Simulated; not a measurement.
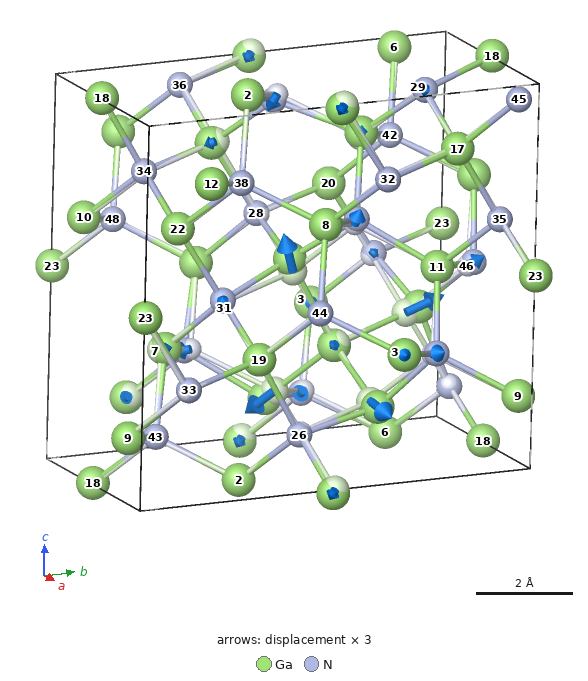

A relaxation of a defect cell of composition Ga25N23. The starting structure is drawn faded, the final one solid; blue arrows show the displacements, magnified 3 times.

A ball-and-stick model of the cell of the calculation (origin shifted), seen slightly off an axis.

Case: Ga on a N site (b), charge +0, atoms relaxed at the host's cell.

All numbers below come from DFT PBE, scalar-relativistic, plane waves, PAW. Set-up: plane-wave cutoff 420 eV; k-point mesh 3 × 3 × 3; occupations gaussian; smearing width 0.01 eV; no spin polarisation; atoms relaxed in a fixed cell; force threshold 0.025 eV/Å; at most 45 steps.

Q: Which element moves most?

A: Gallium: up to 0.32 Å, against 0.15 Å for nitrogen.

Q: What did the optimiser do to the structure, and how much energy did it gain?

A: Over 5 accepted moves (6 points after the start) the energy falls by 4.310 eV per cell of the calculation. The largest force component goes from 7.2 to 0.019 eV/Å. The line search rejected the trial step at point 5 of the run, counted from 0. The largest moves, 0.32 Å, are those of Ga atoms. Largest moves by element: Ga 0.32 Å, N 0.15 Å. The cell stays as it was. Among the contacts that change: Ga–Ga 1.967 → 2.300 Å, Ga–Ga 1.975 → 2.224 Å, Ga–N 1.975 → 1.928 Å, Ga–N 1.967 → 1.943 Å. Among the angles between lasting bonds that change: Ga–Ga–N 109.8° → 99.5°, Ga–Ga–N 109.8° → 100.1°, N–Ga–N 109.2° → 118.6°. Cost: 7 min on 4 threads of Arm Neoverse V1 (shared host), peak memory 3.3 GiB.

Limits of the set-up: the periodic images lie only 8.3 Å apart, so the values are limited by the cell's size.
